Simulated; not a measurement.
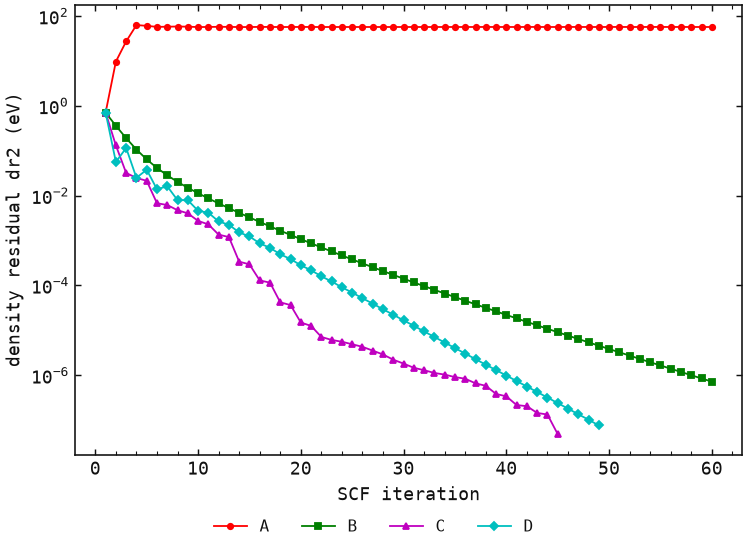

The same cell was run with different SCF settings; each curve is one run.
System: TaSe₂ (P6_3/mmc, 12 atoms in the cell).
Method: DFT, PBE, PAW, plane waves, scalar-relativistic; cutoff 420 eV, 7×7×1 k-mesh, Fermi–Dirac smearing of 0.03 eV.
All start from atomic densities corrected by a trained network.
Iteration limit: 60.

A: linear mixing, beta 0.1, no preconditioner
B: linear mixing, beta 0.2, Kerker
C: Anderson, beta 0.02, history 2, no preconditioner
D: linear mixing, beta 0.7, Kerker

Question: How did each run end?

Answer: Run C converged in 45 iterations. Run D converged in 49 iterations. Run A stopped unconverged after 60 (the residual grew by about 2 orders of magnitude and ended in a two-step oscillation of the energy, not drawn). Run B stopped unconverged after 60 (slow but unfinished convergence).

Question: Which setting needs the fewest iterations here?

Answer: Run C (Anderson, beta 0.02, history 2, no preconditioner), with 45 against 49 for the next.

The converged runs agree in energy within 1 meV per atom.

Run times: 4 timed runs behind this (inputs of 12 atoms; 2 unconverged or failed) lasted 19 to 47 s of wall time each, on 2 threads of Arm Neoverse V1. Launch command: `dft run input.yaml --threads 2 --pin off --max-ram 5120MiB --backend cpu --events-out ev --progress --plain --runs-dir out`. The hosts were shared with other jobs. The program was a development build.
